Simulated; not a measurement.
## What a change does: band-structure calculation on HfSeS

System: HfSeS (P3m1, 3 atoms in the cell).
Method of the first run: DFT PBE, scalar-relativistic, plane waves, PAW, no spin polarisation.

The structure comes from a database or a generator, so it may or may not be a known phase. Text and figures count atoms from 1; the logs count them from 0 in places.

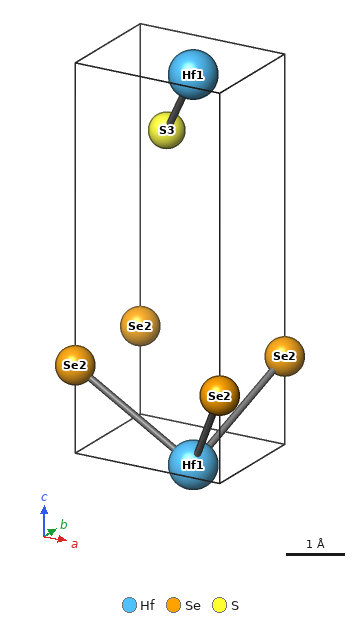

Figure 1. The input geometry (ball-and-stick view of the cell of the calculation, seen slightly off an axis; atoms are numbered from 1 in the order of the input).

### Input file, the first run
```yaml
crystal:
  lattice:
    - [3.710025557, 2.9e-09, 0.0]
    - [-1.855012781, 3.2129763796, 0.0]
    - [0.0, 0.0, 6.8796935606]
  atoms:
    - { symbol: Hf, position: [0.6666666667, 0.3333333333, 0.9885235695] }
    - { symbol: Se, position: [0.0, 0.0, 0.2252293842] }
    - { symbol: S, position: [0.3333333333, 0.6666666667, 0.7862470364] }
basis:
  ecutwfc: 420
kpoints:
  mp_grid: { grid: [12, 12, 4] }
  band_path:
    path:
      - [[0.0, 0.0, 0.0], [0.5, 0.0, 0.0], [0.33333333, 0.33333333, 0.0], [0.0, 0.0, 0.0], [0.0, 0.0, 0.5], [0.5, 0.0, 0.5], [0.33333333, 0.33333333, 0.5], [0.0, 0.0, 0.5]]
      - [[0.5, 0.0, 0.5], [0.5, 0.0, 0.0]]
      - [[0.33333333, 0.33333333, 0.5], [0.33333333, 0.33333333, 0.0]]
    npoints: 14
hamiltonian:
  xc: pbe
scf:
  occupations: { method: gaussian, width: 0.02 }
  n_extra_bands: 7
output:
  forces: true
  stress: true
  eigenvalues: true
  populations: true
  dos: { projected: true, de: 0.02, nscf_kmesh: { grid: [18, 18, 6] } }
  bader: true
  write_density: true
  write_potential: true
  elf: true
  volumetric_format: npy
```

Command:
```bash
dft run input.yaml --threads 1 --pin off --max-ram 2560MiB --backend cpu --events-out ev --progress --plain --runs-dir out
```

Hardware: 1 thread of Intel Xeon (Sapphire Rapids), 32 GiB of memory available, shared host.

### Output, shortened to warnings, some set-up lines, iterations and results (the first run)
```
Basis set: ecut = 420 eV, 1583 PW (Γ), exchange–correlation on 50×50×96 points (8 copies of the dense FFT grid, shifted against one another)
Symmetry: 6 space group operations
k-points: 69 of 576 (time reversal used)
Initial density: superposition of atomic densities (neutral atoms: chi_scale 0, normalization atom), corrected by the library's trained network
[...]
SCF iter   1: F=—  HF=-22096.879059 eV  |F-HF|=—  |Δ(HF+E_count)|=         —  Δρ=1.60e-3  dr2=4.13e-3  ethr=1.77e-3  ⟨swp⟩=6.0  Hψ=8568  notcnv=0
SCF iter   2: F=—  HF=-22096.878053 eV  |F-HF|=—  |Δ(HF+E_count)|=   1.01e-3  Δρ=9.45e-4  dr2=6.40e-4  ethr=8.60e-6  ⟨swp⟩=2.0  Hψ=4074  notcnv=0  defer=134
SCF iter   3: F=—  HF=-22096.878260 eV  |F-HF|=—  |Δ(HF+E_count)|=   2.07e-4  Δρ=3.23e-4  dr2=1.46e-4  ethr=1.33e-6  ⟨swp⟩=3.0  Hψ=3792  notcnv=0  defer=134
SCF iter   4: F=—  HF=-22096.878307 eV  |F-HF|=—  |Δ(HF+E_count)|=   4.69e-5  Δρ=1.05e-4  dr2=1.35e-5  ethr=3.05e-7  ⟨swp⟩=2.0  Hψ=3108  notcnv=0  defer=134
SCF iter   5: F=—  HF=-22096.878302 eV  |F-HF|=—  |Δ(HF+E_count)|=   4.49e-6  Δρ=5.80e-5  dr2=3.78e-6  ethr=2.80e-8  ⟨swp⟩=2.0  Hψ=3660  notcnv=0  defer=134
SCF iter   6: F=—  HF=-22096.878306 eV  |F-HF|=—  |Δ(HF+E_count)|=   3.77e-6  Δρ=2.50e-5  dr2=7.24e-7  ethr=7.87e-9  ⟨swp⟩=2.0  Hψ=3024  notcnv=0  defer=134
SCF iter   7: F=-22096.878308 eV  HF=-22096.878308 eV  |F-HF|=1.31e-7  |Δ(HF+E_count)|=   1.56e-6  Δρ=6.44e-6  dr2=6.59e-8  ethr=2.08e-10  ⟨swp⟩=11.3  Hψ=15647  notcnv=0
SCF 1 converged in 7 iterations: F = -22096.878308 eV  dr2 = 6.59e-8
NSCF: frozen V_eff on 129 k-points
NSCF: frozen V_eff on 202 k-points
SCF converged after 7 iterations
Free energy (F): -22096.878308 eV
Harris-Foulkes:  -22096.878308 eV  (|F-HF|=1.31e-7)
Internal energy: -22096.878308 eV  (E = F + TS)
E sigma→0 (E₀):  -22096.878308 eV
Fermi energy:    8.268738 eV
--- Per-component energies (eV) ---
  E_band       = -651.448090
  E_kinetic    = 645.049060
  E_local      = -11999.531491  (includes V_loc(G=0)·N_el)
  E_nonlocal   = -1811.815477
  E_hartree    = 5662.697807
  E_xc         = -500.790269
  E_vxc        = -450.971757  (∫ρ·V_xc dr)
  E_paw        = -9437.689950  (= ΣΔE_a)
  E_vpaw       = 1640.418142  (= ΣTr[D̂ρ^β])
  E_aug_tail   = -0.000575  (compensation charges beyond the density's cutoff)
  E_ewald      = -4654.797413
  E_smearing   = -0.000000  (= −TS)
  E_closure    = -0.000000  (closes the sum)
  Σ components = -22096.878308   (vs F -22096.878308, Δ=0.00e0)
--- Forces (eV/Å), atoms counted from 1 ---
  atom   1  Hf    -0.00000000    -0.00000000     0.00043627
  atom   2  Se     0.00000000    -0.00000000    -0.00396977
  atom   3  S      0.00000000     0.00000000     0.00342217
  max |Σ_I F_I| component: 1.11e-4 eV/Å
--- Stress (GPa, compression-positive) ---
        0.037756       0.000000       0.000000
        0.000000       0.037756      -0.000000
        0.000000      -0.000000       0.020651
  P = ⅓ Tr σ = 0.0321 GPa (0.321 kbar)
--- Löwdin populations: 3 sites ---
  site symbol       q [e]
     0     Hf     25.2444
     1     Se     16.2788
     2      S      6.3323
  spilling = 0.003012 (of n_electrons = 48.000000)
--- Bader charges: 3 sites ---
  site symbol  charge [e]  shift [e]
     0     Hf      2.0585     0.0010
     1     Se     -0.9630     0.0006
     2      S     -1.0955     0.0004
  estimated error of the sums over rays = 8.7e-4 e
```

The input of the second run differs as follows (lines with − go, lines with + come):
```diff
-  ecutwfc: 420
+  ecutwfc: 500
-  xc: pbe
+  xc: r2scan
```

How does the second run compare with the first run?

The total energies belong to different methods, so their difference says nothing on which is more stable or more accurate. The gap on the mesh goes from 0.77 to 1.10 eV. The pressure goes from 0.03 to −1.04 GPa. The largest force goes from 0.004 to 0.252 eV/Å. The functional changes from PBE to r2SCAN. The SCF takes 8 iterations against 7. The plane waves at Γ go from 1583 to 2065. On the same kind of shared host the second run took about 1.5 times as long.

### Output, shortened to warnings, some set-up lines, iterations and results (the second run)
```
Basis set: ecut = 500 eV, 2065 PW (Γ), exchange–correlation on 120×120×216 points (64 copies of the dense FFT grid, shifted against one another)
Symmetry: 6 space group operations
k-points: 69 of 576 (time reversal used)
Initial density: superposition of atomic densities (neutral atoms: chi_scale 0, normalization atom), corrected by the library's trained network
[...]
SCF iter   1: F=—  HF=-22122.015281 eV  |F-HF|=—  |Δ(HF+E_count)|=         —  Δρ=6.65e-3  dr2=7.43e-2  dr2_τ=5.71e-2  ethr=1.77e-3  ⟨swp⟩=6.0  Hψ=8737  notcnv=0  defer=1
SCF iter   2: F=—  HF=-22122.015902 eV  |F-HF|=—  |Δ(HF+E_count)|=   6.21e-4  Δρ=2.97e-3  dr2=1.05e-2  dr2_τ=1.20e-3  ethr=1.55e-4  ⟨swp⟩=2.0  Hψ=4702  notcnv=0  defer=128
SCF iter   3: F=—  HF=-22122.016655 eV  |F-HF|=—  |Δ(HF+E_count)|=   7.54e-4  Δρ=1.74e-3  dr2=1.87e-3  dr2_τ=2.22e-4  ethr=2.18e-5  ⟨swp⟩=2.0  Hψ=3316  notcnv=0  defer=128
SCF iter   4: F=—  HF=-22122.017101 eV  |F-HF|=—  |Δ(HF+E_count)|=   4.45e-4  Δρ=6.54e-4  dr2=3.63e-4  dr2_τ=2.17e-5  ethr=3.89e-6  ⟨swp⟩=2.1  Hψ=3337  notcnv=0  defer=128
SCF iter   5: F=—  HF=-22122.017165 eV  |F-HF|=—  |Δ(HF+E_count)|=   6.47e-5  Δρ=1.48e-4  dr2=2.54e-5  dr2_τ=9.53e-7  ethr=7.55e-7  ⟨swp⟩=2.0  Hψ=3041  notcnv=0  defer=128
SCF iter   6: F=—  HF=-22122.017172 eV  |F-HF|=—  |Δ(HF+E_count)|=   6.20e-6  Δρ=6.81e-5  dr2=5.13e-6  dr2_τ=1.72e-7  ethr=5.29e-8  ⟨swp⟩=3.0  Hψ=3600  notcnv=0  defer=128
SCF iter   7: F=—  HF=-22122.017176 eV  |F-HF|=—  |Δ(HF+E_count)|=   4.50e-6  Δρ=1.50e-5  dr2=3.10e-7  dr2_τ=3.37e-8  ethr=1.07e-8  ⟨swp⟩=2.0  Hψ=2748  notcnv=0  defer=128
SCF iter   8: F=-22122.017176 eV  HF=-22122.017176 eV  |F-HF|=9.73e-9  |Δ(HF+E_count)|=   2.85e-7  Δρ=5.73e-6  dr2=4.04e-8  dr2_τ=1.96e-9  ethr=2.08e-10  ⟨swp⟩=14.1  Hψ=15572 …
SCF 1 converged in 8 iterations: F = -22122.017176 eV  dr2 = 4.04e-8
NSCF: frozen V_eff on 129 k-points
NSCF: frozen V_eff on 202 k-points
SCF converged after 8 iterations
Free energy (F): -22122.017176 eV
Harris-Foulkes:  -22122.017176 eV  (|F-HF|=9.73e-9)
Internal energy: -22122.017176 eV  (E = F + TS)
E sigma→0 (E₀):  -22122.017176 eV
Fermi energy:    8.156999 eV
--- Per-component energies (eV) ---
  E_band       = -687.565144
  E_kinetic    = 645.115096
  E_local      = -11998.721416  (includes V_loc(G=0)·N_el)
  E_nonlocal   = -1816.086170
  E_hartree    = 5661.889986
  E_xc         = -473.053240
  E_vxc        = -492.753844  (∫ρ·V_xc dr)
  E_paw        = -9484.810799  (= ΣΔE_a)
  E_vpaw       = 1627.117778  (= ΣTr[D̂ρ^β])
  E_aug_tail   = -0.000205  (compensation charges beyond the density's cutoff)
  E_vtau       = 23.983573  (kinetic-family band-sum trace: ∫τ·v_τ [+ j·A + Jᵃ·Aᵃ] dr)
  E_ewald      = -4654.797413
  E_core_change = -1.553015  (= ΣΔE_core)
  E_smearing   = -0.000000  (= −TS)
  E_closure    = -0.000000  (closes the sum)
  Σ components = -22122.017176   (vs F -22122.017176, Δ=0.00e0)
--- Forces (eV/Å), atoms counted from 1 ---
  atom   1  Hf     0.00000000     0.00000000     0.11150171
  atom   2  Se     0.00000000    -0.00000000    -0.25204769
  atom   3  S     -0.00000000     0.00000000     0.14066491
  max |Σ_I F_I| component: 1.19e-4 eV/Å
--- Stress (GPa, compression-positive) ---
       -0.702997       0.000000       0.000000
        0.000000      -0.702997      -0.000000
        0.000000      -0.000000      -1.706525
  P = ⅓ Tr σ = -1.0375 GPa (-10.375 kbar)
--- Löwdin populations: 3 sites ---
  site symbol       q [e]
     0     Hf     25.1563
     1     Se     16.3239
     2      S      6.3702
  spilling = 0.003118 (of n_electrons = 48.000000)
--- Bader charges: 3 sites ---
  site symbol  charge [e]  shift [e]
     0     Hf      2.1752     0.0010
     1     Se     -1.0255     0.0006
     2      S     -1.1497     0.0003
  estimated error of the sums over rays = 6.5e-4 e
```

### The two runs side by side

| quantity | the first run | the second run |
| --- | --- | --- |
| outcome | converged | converged |
| free energy per atom (eV) | −7365.6261 | −7374.0057 |
| gap on the mesh (eV) | 0.77 | 1.10 |
| pressure (GPa) | 0.03 | −1.04 |
| largest force (eV/Å) | 0.004 | 0.252 |
| SCF iterations | 7 | 8 |
| irreducible k-points | 69 | 69 |
| plane waves at Γ | 1583 | 2065 |
| wall time (shared host) | 50 s | 76 s |

For both runs: Spin–orbit coupling is left out, which matters for Hf.
